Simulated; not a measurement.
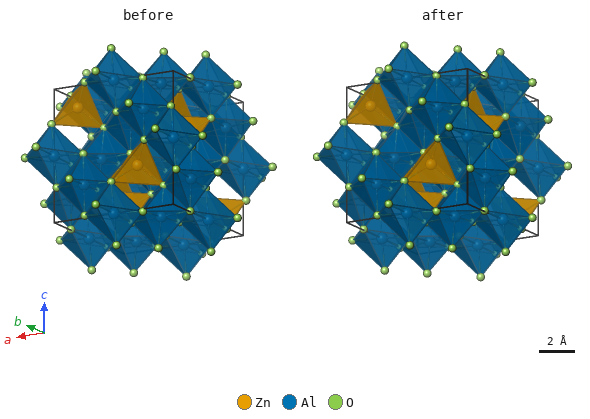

The structure of solid Al$_{2}$ZnO$_{4}$ (set up in Fd-3m) before (left) and after (right) a relaxation, at one scale.

A polyhedral model of the conventional cell (4 times the calculation's cell), seen from a free direction. Lengths and directions refer to the drawn axes.

The start goes back to a measured structure.

Computed with DFT, PAW plane waves, PBE.

The input:
```yaml
crystal:
  lattice:
    - [0.0, 4.03076986, 4.03076986]
    - [4.03076986, 0.0, 4.03076986]
    - [4.03076986, 4.03076986, 0.0]
  atoms:
    - { symbol: Zn, position: [0.125, 0.125, 0.125] }
    - { symbol: Zn, position: [0.875, 0.875, 0.875] }
    - { symbol: Al, position: [0.5, 0.5, 0.5] }
    - { symbol: Al, position: [0.0, 0.5, 0.5] }
    - { symbol: Al, position: [0.5, 0.5, 0.0] }
    - { symbol: Al, position: [0.5, 0.0, 0.5] }
    - { symbol: O, position: [0.2641, 0.2641, 0.2641] }
    - { symbol: O, position: [0.2923, 0.7359, 0.7359] }
    - { symbol: O, position: [0.2641, 0.2641, 0.7077] }
    - { symbol: O, position: [0.7359, 0.2923, 0.7359] }
    - { symbol: O, position: [0.7077, 0.2641, 0.2641] }
    - { symbol: O, position: [0.7359, 0.7359, 0.7359] }
    - { symbol: O, position: [0.2641, 0.7077, 0.2641] }
    - { symbol: O, position: [0.7359, 0.7359, 0.2923] }
  symmetry: { tolerance: 0.0003 }
kpoints:
  mp_grid: { grid: [6, 6, 6], shift: [0, 0, 0] }
magnetization:
  spin_polarized: false
scf:
  occupations: { method: fermi_dirac, width: 0.05 }
  lower_state_search: "off"
hamiltonian:
  pseudopotentials: { kind: paw }
  xc: pbe
basis:
  ecutwfc: 420
  fft_grid_basis: typed
relax:
  max_steps: 80
  cell: { p_target: 0.0 }
  f_tol: 0.03
output:
  forces: true
  stress: true
  eigenvalues: true
  bader: true
  populations: true
  elf: true
  write_potential: true
  volumetric_format: npy
  dos:
    e_range: [-12, 8]
    de: 0.05
    projected: { site_lists: { Al: [Al], O: [O], Zn: [Zn] } }
checkpoint:
  read: saved_state
```

Launched with:
```bash
dft run input.yaml --threads 2 --pin off --max-ram 2560MiB --backend cpu --events-out ev --progress --plain --runs-dir out
```

### Describe what moved and what it gained.

No atom moves by more than 0.005 Å relative to the cell. The drawn cell changes as follows: a = b = c 8.062 → 8.172 Å (+1.4 %); the volume changes by +4.2 %. Near-neighbour distances that change, for instance: Zn1–O11 1.942 → 1.972 Å, Al3–O10 1.908 → 1.933 Å. The space group stays Fd-3m (No. 227). The energy falls by 9.9 meV per atom in 4 accepted moves (6 points after the start). The largest force component goes from 0.051 to under 0.0001 eV/Å. Pressure: 8.48 GPa at the start and 0.03 GPa at the end. At 2 points the geometry stayed and the basis and grid were re-selected for the new cell (energy shift of 2.4 meV per atom at most each time).

Timing: the run behind this (14 atoms in its input) took 62 s on 2 threads (processor not recorded). The program was a development build.
